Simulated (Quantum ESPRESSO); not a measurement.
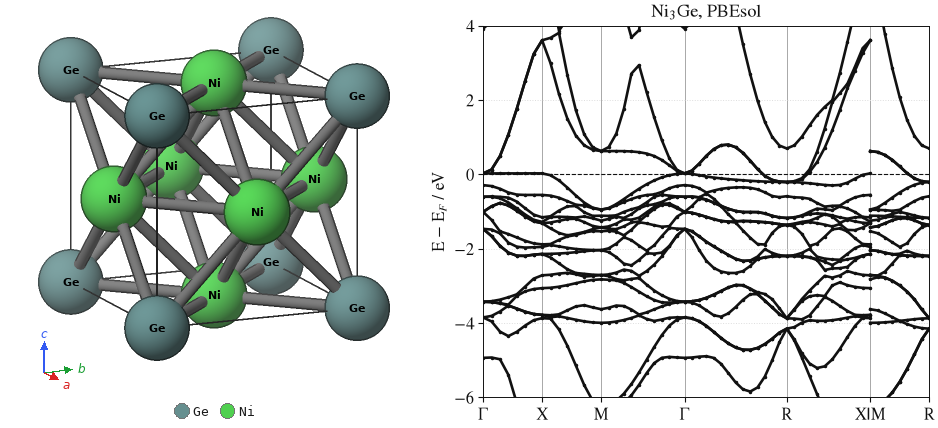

Write a caption that states what the plot shows.

Band structure of Ni$_{3}$Ge, space group Pm-3m, 4 atoms in the cell (cubic a = 3.530 Å), beside the structure. Level of theory: PBEsol, GBRV 1.5 PBEsol, collinear spin, ferromagnetic start that ends with little or no moment, no spin-orbit coupling, 8×8×8 k mesh, 612 eV cutoff, Fermi-Dirac smearing of 0.05 eV; code Quantum ESPRESSO 7.5. Energies are counted from the Fermi level.

A metal: bands cross the Fermi level along this path. At R the nearest levels lie 0.20 eV below and 0.70 eV above the Fermi level.

The cell comes from a database of computed structures, and whether it is the stable form of this composition wasn't checked. Bands are joined in order of energy, so crossings between the computed points show as kinks or gaps.

Run time: the PBEsol band structure behind this (4 atoms in its input) took 79 s on 2 MPI ranks of AMD EPYC 7R43 (Zen 3). The host was shared with other jobs.
